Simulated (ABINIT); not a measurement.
# Single-point calculation, with input and output: Nb

Nb (Im-3m, 1 atom in the cell), computed with Kohn-Sham DFT of a periodic cell, r2SCAN, JTH PAW PBE v2.0, no spin polarisation (ABINIT 10.8.3).

The structure derives from an entry of the Crystallography Open Database.

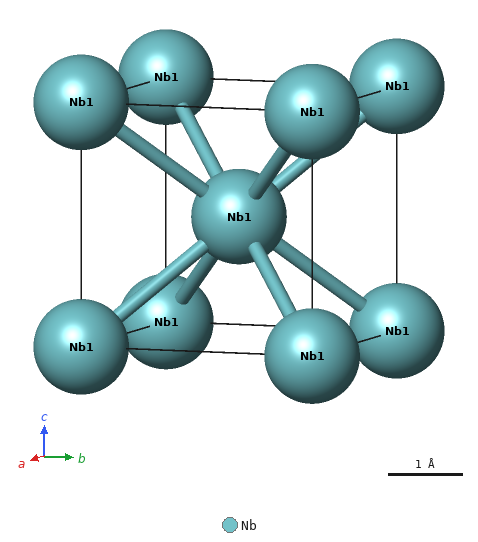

Figure 1. The structure (ball-and-stick view of the cell 2 times as large as that of the calculation, set on its symmetry axes, seen slightly off an axis; atoms are numbered from 1 in the order of the input). Near neighbours in the crystal (not all of them lie inside the picture): Nb has 8 Nb at 2.88 Å.

Input file
```
# Pseudopotentials
pp_dirpath "./"
pseudos "Nb.GGA_PBE-JTH.xml"

# Structure
acell 5.4462775076 5.4462775076 5.4462775076
rprim
    -0.5773502692     0.5773502692     0.5773502692
     0.5773502692    -0.5773502692     0.5773502692
     0.5773502692     0.5773502692    -0.5773502692
ntypat 1
znucl 41
natom 1
typat 1
xred
     0.0000000000     0.0000000000     0.0000000000

# Plane-wave basis
ecut 19.0
pawecutdg 38.0

# k points
kptopt 1
ngkpt 4 4 4
nshiftk 1
shiftk 0.0 0.0 0.0

# Exchange and correlation
ixc -497498
usekden 1
pawxcdev 0

# Bands and occupations
nband 11
occopt 3
tsmear 0.00183747

# SCF cycle
nstep 100
tolvrs 1.0e-7

# Output
iomode 3
prtwf 0
prtden 0
prteig 0
prtebands 0
enunit 1
prtvol 2
```

Hardware: 1 thread of Arm Neoverse V1, 24 GiB of memory available, shared host.

Run as:
```bash
abinit run.abi > log 2>&1
```

Output
```
.Version 10.8.3 of ABINIT
 Symmetries : space group Im -3 m (#229); Bravais cI (body-center cubic)
================================================================================
 Values of the parameters that define the memory need of the present run
     intxc =       0    ionmov =       0      iscf =      17    lmnmax =      18
     lnmax =       6     mgfft =      24  mpssoang =       3    mqgrid =    3001
     natom =       1  nloc_mem =       2    nspden =       1   nspinor =       1
    nsppol =       1      nsym =      48    n1xccc =       1    ntypat =       1
    occopt =       3   xclevel =       2
       mpw =         493          nfft =       13824          nkpt =           8
 PAW method is used; the additional fine FFT grid is defined by:
   mgfftf=        32    nfftf =     32768
================================================================================
================================================================================

--------------------------------------------------------------------------------
------------- Echo of variables that govern the present computation ------------
--------------------------------------------------------------------------------
 -outvars: echo values of preprocessed input variables --------
            acell      5.4462775076E+00  5.4462775076E+00  5.4462775076E+00 Bohr
              amu      9.29063800E+01
             ecut      1.90000000E+01 Hartree
           enunit           1
              ixc     -497498
         kptrlatt        4    0    0      0    4    0      0    0    4
          kptrlen      2.17851100E+01
            natom           1
            nband          11
            ngfft          24      24      24
          ngfftdg          32      32      32
             nkpt           8
            nstep         100
             nsym          48
           ntypat           1
           occopt           3
        pawecutdg      3.80000000E+01 Hartree
         pawxcdev           0
           prtden           0
        prtebands           0
           prteig           0
          prtkden           1
           prtvol           2
            prtwf           0
            rprim     -5.7735026920E-01  5.7735026920E-01  5.7735026920E-01
                       5.7735026920E-01 -5.7735026920E-01  5.7735026920E-01
                       5.7735026920E-01  5.7735026920E-01 -5.7735026920E-01
          spgroup         229
           tolvrs      1.00000000E-07
           tsmear      1.83747000E-03 Hartree
            typat      1
          usekden           1
           useylm           1
            znucl       41.00000

================================================================================

 chkinp: Checking input parameters for consistency.

================================================================================
== DATASET  1 ==================================================================

--- !DatasetInfo
iteration_state: {dtset: 1, }
dimensions: {natom: 1, nkpt: 8, mband: 11, nsppol: 1, nspinor: 1, nspden: 1, mpw: 493, }
cutoff_energies: {ecut:  19.0, pawecutdg:  38.0, }
electrons: {nelect:   1.30000000E+01, charge:   0.00000000E+00, occopt:   3.00000000E+00, tsmear:   1.83747000E-03, }
meta: {optdriver: 0, ionmov: 0, optcell: 0, iscf: 17, paral_kgb: 0, }
...

 Real(R)+Recip(G) space primitive vectors, cartesian coordinates (Bohr,Bohr^-1):
 R(1)= -3.1444098  3.1444098  3.1444098  G(1)=  0.0000000  0.1590124  0.1590124
 R(2)=  3.1444098 -3.1444098  3.1444098  G(2)=  0.1590124  0.0000000  0.1590124
 R(3)=  3.1444098  3.1444098 -3.1444098  G(3)=  0.1590124  0.1590124  0.0000000
 Unit cell volume ucvol=  1.2435905E+02 bohr^3
 Angles (23,13,12)=  1.09471221E+02  1.09471221E+02  1.09471221E+02 degrees

 Coarse grid specifications (used for wave-functions):

 getcut: wavevector=  0.0000  0.0000  0.0000  ngfft=  24  24  24
         ecut(hartree)=     19.000   => boxcut(ratio)=   2.24579

 getcut : COMMENT -
  Note that boxcut > 2.2 ; recall that boxcut=Gcut(box)/Gcut(sphere) = 2
  is sufficient for exact treatment of convolution.
  Such a large boxcut is a waste : you could raise ecut
  e.g. ecut=   23.957015 Hartrees makes boxcut=2

 Fine grid specifications (used for densities):

 getcut: wavevector=  0.0000  0.0000  0.0000  ngfft=  32  32  32
         ecut(hartree)=     38.000   => boxcut(ratio)=   2.11942

--- Pseudopotential description ------------------------------------------------
- pspini: atom type   1  psp file is ./Nb.GGA_PBE-JTH.xml
 Pseudopotential format is: paw10
 basis_size (lnmax)=  6 (lmn_size= 18), orbitals=   0   0   1   1   2   2
 Spheres core radius: rc_sph= 2.22094190
 Shapefunction is BESSEL type: shapef(r,l)=aa(1,l)*jl(q(1,l)*r)+aa(2,l)*jl(q(2,l)*r)
 Radius for shape functions =  1.90969629
 Compensation charge density is not taken into account in XC energy/potential

   2.03574856E+02                                ecore*ucvol(ha*bohr**3)
--------------------------------------------------------------------------------

================================================================================

--- !BeginCycle
iteration_state: {dtset: 1, }
solver: {iscf: 17, nstep: 100, nline: 4, wfoptalg: 10, }
tolerances: {tolvrs: 1.00E-07, }
...

     iter   Etot(hartree)      deltaE(h)  residm     nres2
 ETOT  1  -43.813607084535    -4.381E+01 6.214E-01 7.367E+00
 ETOT  2  -43.690476318210     1.231E-01 8.628E-03 5.966E-01
 ETOT  3  -43.691864383019    -1.388E-03 3.899E-04 1.493E-01
 ETOT  4  -43.692255881890    -3.915E-04 2.704E-04 1.007E-03
 ETOT  5  -43.692263337296    -7.455E-06 5.459E-04 1.461E-04
 ETOT  6  -43.692263359386    -2.209E-08 2.347E-04 1.253E-06
 ETOT  7  -43.692263363866    -4.480E-09 4.290E-04 3.046E-07
 ETOT  8  -43.692263364684    -8.183E-10 1.635E-04 1.037E-08

 At SCF step    8       nres2   =  1.04E-08 < tolvrs=  1.00E-07 =>converged.

Result for kinetic energy density :

--------------------------------------------------------------------------------
 Total kinetic energy density [Ha/Bohr^3]
)     Maximum=    1.2626E+00  at reduced coord.    0.0000    0.0000    0.0000
)     Minimum=    8.1455E-03  at reduced coord.    0.7500    0.5000    0.2500
   Integrated=    1.3096E+01
--------------------------------------------------------------------------------

 Cartesian components of stress tensor (hartree/bohr^3)
  sigma(1 1)=  3.89053807E-05  sigma(3 2)=  0.00000000E+00
  sigma(2 2)=  3.89053807E-05  sigma(3 1)=  0.00000000E+00
  sigma(3 3)=  3.89053807E-05  sigma(2 1)=  0.00000000E+00

--- !ResultsGS
iteration_state: {dtset: 1, }
comment   : Summary of ground state results
lattice_vectors:
- [ -3.1444098,   3.1444098,   3.1444098, ]
- [  3.1444098,  -3.1444098,   3.1444098, ]
- [  3.1444098,   3.1444098,  -3.1444098, ]
lattice_lengths: [   5.44628,    5.44628,    5.44628, ]
lattice_angles: [109.471, 109.471, 109.471, ] # degrees, (23, 13, 12)
lattice_volume:   1.2435905E+02
convergence: {deltae: -8.183E-10, res2:  1.037E-08, residm:  1.635E-04, diffor: null, }
etotal    :  -4.36922634E+01
entropy   :   0.00000000E+00
fermie    :   4.93452624E-01
cartesian_stress_tensor: # hartree/bohr^3
- [  3.89053807E-05,   0.00000000E+00,   0.00000000E+00, ]
- [  0.00000000E+00,   3.89053807E-05,   0.00000000E+00, ]
- [  0.00000000E+00,   0.00000000E+00,   3.89053807E-05, ]
pressure_GPa:  -1.1446E+00
xred      :
- [  0.0000E+00,   0.0000E+00,   0.0000E+00, Nb]
cartesian_forces: # hartree/bohr
- [ -0.00000000E+00,  -0.00000000E+00,  -0.00000000E+00, ]
force_length_stats: {min:   0.00000000E+00, max:   0.00000000E+00, mean:   0.00000000E+00, }
...

 Integrated electronic density in atomic spheres:
 ------------------------------------------------
 Atom  Sphere_radius  Integrated_density
    1        2.22094         10.10352594

================================================================================

 ----iterations are completed or convergence reached----

 Mean square residual over all n,k,spin=   18.576E-07; max=  16.346E-05
   0.0000  0.0000  0.0000    1  1.36332E-11 kpt; spin; max resid(k); each band:
  1.36E-11 2.41E-14 2.26E-14 2.42E-14 1.27E-11 1.12E-13 1.12E-13 1.12E-13
  5.79E-14 5.80E-14 1.99E-13
   0.2500  0.0000  0.0000    1  4.88146E-10 kpt; spin; max resid(k); each band:
  1.01E-11 1.17E-11 2.79E-12 1.65E-12 1.49E-11 5.13E-15 7.46E-12 1.63E-12
  4.00E-13 6.71E-13 4.88E-10
   0.5000  0.0000  0.0000    1  1.63458E-04 kpt; spin; max resid(k); each band:
  5.94E-12 2.60E-11 4.93E-14 3.15E-12 4.56E-12 1.48E-13 3.26E-11 7.77E-13
  1.98E-14 4.58E-14 1.63E-04
   0.2500  0.2500  0.0000    1  4.21962E-09 kpt; spin; max resid(k); each band:
  9.25E-12 2.15E-11 9.86E-12 1.19E-12 7.63E-12 7.66E-12 1.36E-11 9.06E-13
  1.09E-12 8.09E-12 4.22E-09
   0.2500  0.2500  0.2500    1  2.44770E-09 kpt; spin; max resid(k); each band:
  1.07E-11 1.45E-11 1.40E-11 1.41E-11 1.23E-11 1.25E-11 1.25E-11 9.98E-15
  1.68E-14 2.45E-09 8.39E-12
  -0.2500  0.2500  0.2500    1  1.96486E-11 kpt; spin; max resid(k); each band:
  9.33E-12 1.49E-11 8.93E-12 8.94E-12 1.96E-11 9.18E-15 4.39E-12 4.39E-12
  9.49E-14 5.27E-12 1.16E-11
   0.5000  0.5000  0.2500    1  1.48213E-09 kpt; spin; max resid(k); each band:
  6.71E-12 2.55E-11 7.32E-12 6.90E-12 4.46E-12 7.64E-12 3.61E-12 4.64E-12
  2.42E-14 2.34E-11 1.48E-09
   0.5000  0.5000  0.5000    1  2.92568E-11 kpt; spin; max resid(k); each band:
  1.87E-13 2.15E-11 2.07E-13 2.16E-11 8.82E-15 8.83E-15 2.61E-14 3.84E-14
  1.30E-13 2.90E-11 2.93E-11
 reduced coordinates (array xred) for    1 atoms
       0.000000000000      0.000000000000      0.000000000000
 rms dE/dt=  0.0000E+00; max dE/dt=  0.0000E+00; dE/dt below (all hartree)
    1       0.000000000000      0.000000000000      0.000000000000

 cartesian coordinates (angstrom) at end:
    1      0.00000000000000     0.00000000000000     0.00000000000000

 cartesian forces (hartree/bohr) at end:
    1     -0.00000000000000    -0.00000000000000    -0.00000000000000
 frms,max,avg= 0.0000000E+00 0.0000000E+00   0.000E+00  0.000E+00  0.000E+00 h/b

 cartesian forces (eV/Angstrom) at end:
    1     -0.00000000000000    -0.00000000000000    -0.00000000000000
 frms,max,avg= 0.0000000E+00 0.0000000E+00   0.000E+00  0.000E+00  0.000E+00 e/A
 length scales=  5.446277507600  5.446277507600  5.446277507600 bohr
              =  2.882045939320  2.882045939320  2.882045939320 angstroms
 Fermi (or HOMO) energy (eV) =  13.42753   Average Vxc (eV)= -13.41401
 Eigenvalues (   eV  ) for nkpt=   8  k points:
 kpt#   1, nband= 11, wtk=  0.01563, kpt=  0.0000  0.0000  0.0000 (reduced coord)
 -42.78185  -17.35728  -17.35728  -17.35728    7.28996   13.95563   13.95563   13.95563
  16.94867   16.94867   28.28766
 kpt#   2, nband= 11, wtk=  0.18750, kpt=  0.2500  0.0000  0.0000 (reduced coord)
 -42.66202  -18.04823  -17.56960  -17.36336    9.30660   12.78801   13.41014   16.27940
  16.40975   17.09739   28.36710
 kpt#   3, nband= 11, wtk=  0.09375, kpt=  0.5000  0.0000  0.0000 (reduced coord)
 -42.53945  -18.68998  -17.77415  -17.36985    9.71002   11.87561   15.64959   16.96593
  17.65931   19.93185   25.61924
 kpt#   4, nband= 11, wtk=  0.37500, kpt=  0.2500  0.2500  0.0000 (reduced coord)
 -42.53977  -18.44791  -17.91795  -17.49754   11.01612   12.08829   13.09805   16.55875
  17.74153   20.95010   25.96803
 kpt#   5, nband= 11, wtk=  0.03125, kpt=  0.2500  0.2500  0.2500 (reduced coord)
 -42.52014  -18.03234  -18.03234  -18.03234   12.33960   12.33960   12.33960   17.79441
  17.79441   23.47014   25.63687
 kpt#   6, nband= 11, wtk=  0.09375, kpt= -0.2500  0.2500  0.2500 (reduced coord)
 -42.55992  -18.07607  -17.80188  -17.80188   10.83136   12.47686   14.51710   14.51710
  16.11717   18.42107   28.73621
 kpt#   7, nband= 11, wtk=  0.18750, kpt=  0.5000  0.5000  0.2500 (reduced coord)
 -42.45593  -18.48130  -18.02481  -17.83073   10.71367   11.67594   14.37766   15.33500
  19.53815   21.68131   24.89891
 kpt#   8, nband= 11, wtk=  0.01563, kpt=  0.5000  0.5000  0.5000 (reduced coord)
 -42.37120  -18.26450  -18.26450  -18.26450    9.74095    9.74095   19.17300   19.17300
  19.17300   22.83621   22.83621
 Total charge density [el/Bohr^3]
)     Maximum=    1.0755E+00  at reduced coord.    0.0000    0.0000    0.0000
)Next maximum=    1.0644E+00  at reduced coord.    0.9688    0.9688    0.9688
)     Minimum=    3.1608E-02  at reduced coord.    0.5000    0.5000    0.0000
)Next minimum=    3.1608E-02  at reduced coord.    0.5000    0.0000    0.5000
   Integrated=    1.3000E+01

--- !EnergyTerms
iteration_state     : {dtset: 1, }
comment             : Components of total free energy in Hartree
kinetic             :  1.30962737339994E+01
hartree             :  8.77377921838386E+00
xc                  : -6.41059573144002E+00
Ewald energy        : -4.88987198703749E+01
psp_core            :  1.63699264469172E+00
local_psp           : -3.99957336720951E+01
PAW spherical_terms :  2.81063531740221E+01
internal            : -4.36916505028129E+01
'-kT*entropy'       : -4.81789579555165E-04
total_energy        : -4.36921322923925E+01
total_energy_eV     : -1.18892348771879E+03
...

--- !EnergyTermsDC
iteration_state     : {dtset: 1, }
comment             : '"Double-counting" decomposition of free energy'
band_energy         : -4.93487813752897E+00
Ewald energy        : -4.88987198703749E+01
psp_core            :  1.63699264469172E+00
xc_dc               : -7.02467846677104E+00
PAW spherical_terms :  1.55295022548785E+01
internal            : -4.36917815751047E+01
'-kT*entropy'       : -4.81789579555165E-04
total_energy_dc     : -4.36922633646842E+01
total_energy_dc_eV  : -1.18892705437755E+03
...

--- !EnergyTermsWithPAWCore
iteration_state     : {dtset: 1, }
comment             : 'Components of total free energy, including PAW core contributions'
Total energy        : -3.82040548191676E+03
Total energy DC     : -3.82040561298905E+03
Total energy (eV)   : -1.03958529184700E+05
Total energy DC (eV): -1.03958532751359E+05
...

 Cartesian components of stress tensor (hartree/bohr^3)
  sigma(1 1)=  3.89053807E-05  sigma(3 2)=  0.00000000E+00
  sigma(2 2)=  3.89053807E-05  sigma(3 1)=  0.00000000E+00
  sigma(3 3)=  3.89053807E-05  sigma(2 1)=  0.00000000E+00

-Cartesian components of stress tensor (GPa)         [Pressure= -1.1446E+00 GPa]
- sigma(1 1)=  1.14463582E+00  sigma(3 2)=  0.00000000E+00
- sigma(2 2)=  1.14463582E+00  sigma(3 1)=  0.00000000E+00
- sigma(3 3)=  1.14463582E+00  sigma(2 1)=  0.00000000E+00

== END DATASET(S) ==============================================================
================================================================================

 -outvars: echo values of variables after computation  --------
            acell      5.4462775076E+00  5.4462775076E+00  5.4462775076E+00 Bohr
           etotal     -4.3692263365E+01
            fcart     -0.0000000000E+00 -0.0000000000E+00 -0.0000000000E+00
            rprim     -5.7735026920E-01  5.7735026920E-01  5.7735026920E-01
                       5.7735026920E-01 -5.7735026920E-01  5.7735026920E-01
                       5.7735026920E-01  5.7735026920E-01 -5.7735026920E-01
           strten      3.8905380736E-05  3.8905380736E-05  3.8905380736E-05
                       0.0000000000E+00  0.0000000000E+00  0.0000000000E+00
 Calculation completed.
```

Key numbers

| quantity | value |
| --- | --- |
| outcome | converged |
| space group (tolerance 0.01 Å) | Im-3m (229) |
| electrons treated | 13 |
| free energy | −1188.9271 eV |
| Fermi energy | 13.428 eV |
| gap on the k-point mesh | none (metallic) |
| pressure | −1.14 GPa |
| largest force (length of the vector) | under 0.001 eV/Å |
| wall time | 9.1 s |
| peak memory | 0.09 GiB |

Notes

The k-point mesh may be coarse for a cell of this size, so the results may not be converged.
